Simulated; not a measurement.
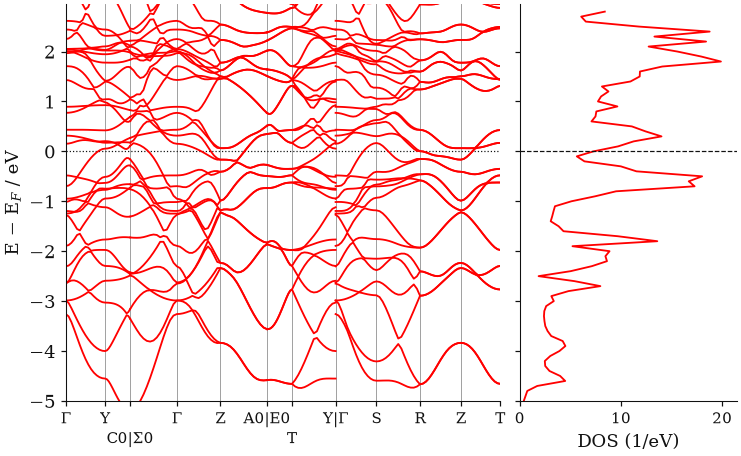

Band structure and density of states. Energies are counted from the Fermi level.

> Which system does the plot belong to?
A. Ge, space group I4_1/amd (No. 141), 2 atoms in the cell; PBEsol
B. Ti₃Sn, space group Cmcm (No. 63), 8 atoms in the cell; PBE
C. GaP, space group R-3m (No. 166), 4 atoms in the cell; PBE+SOC

B. A metal: 3 bands cross the Fermi level along this path. The last band that the electron count would fill rises to 0.17 eV above the Fermi level at S, leaving holes there, and the next band dips to 0.19 eV below it between Z and A0, holding electrons: an overlap of 0.36 eV. The density of states at the Fermi level isn't well fixed here: it changes fast, and within 0.3 eV it runs from 5.6 to 14 per eV and cell.

Computed with an electronic-structure code: DFT PBE, scalar-relativistic, plane waves, PAW, no spin polarisation, 8×8×8 k mesh, 420 eV cutoff, Gaussian smearing of 0.1 eV.

Run times: 3 timed runs behind this (inputs of 2 to 8 atoms) took 54 s to 3.7 min of wall time each, on 1 to 2 threads of various Arm Neoverse and Intel Xeon processors. The hosts were shared with other jobs. The program was a development build.
